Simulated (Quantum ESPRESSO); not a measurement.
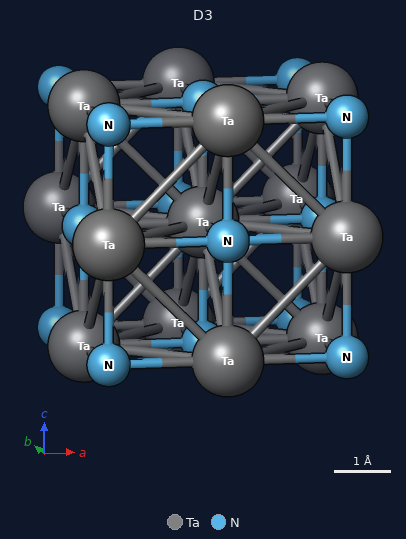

Crystalline TaN (set up in Fm-3m), relaxed (cell and atoms) with several dispersion corrections. The picture shows the result with D3. Style: ball-and-stick. Shown: the conventional cell (4 times the calculation's cell), slightly off an axis. Lengths and directions refer to the drawn axes.

Computed with Quantum ESPRESSO 7.5: PBE, PseudoDojo 0.4.1 SR PBE standard. Set-up: plane-wave cutoff 1143 eV; k-point mesh 10 × 10 × 10; occupations fermi-dirac; smearing width 0.05 eV; no spin polarisation.

```json
{"dispersion correction": "D3", "volume (Å³/atom)": "10.576", "a (Å)": "4.390"}
{"dispersion correction": "none", "volume (Å³/atom)": "10.758", "a (Å)": "4.415"}
{"dispersion correction": "D3M(BJ)", "volume (Å³/atom)": "?", "a (Å)": "?"}
{"dispersion correction": "D3(BJ)", "volume (Å³/atom)": "10.572", "a (Å)": "4.390"}
{"dispersion correction": "D2", "volume (Å³/atom)": "10.389", "a (Å)": "4.364"}
```

Estimate the missing row from the others, and compare with the calculation.

Answer. With D3M(BJ) the volume is the smallest of the series, below D2 (10.389). The calculation gives 9.880 Å³/atom (a = 4.292 Å). In order of volume: D3M(BJ) < D2 < D3(BJ) ≈ D3 < none; the spread is 8.9 %.

Whether another phase lies lower wasn't checked.

Time and hardware: 5 timed runs behind this (inputs of 2 atoms) took 74 s to 1.9 min of wall time each (median 87 s), on one thread of Arm Neoverse V2. Of these: PBE cell relaxation, 74 s; PBE+D2 cell relaxation, 81 s; PBE+D3(BJ) cell relaxation, 87 s; PBE+D3 cell relaxation, 87 s. The times give a sense of scale, and aren't a controlled comparison. The hosts were shared with other jobs.
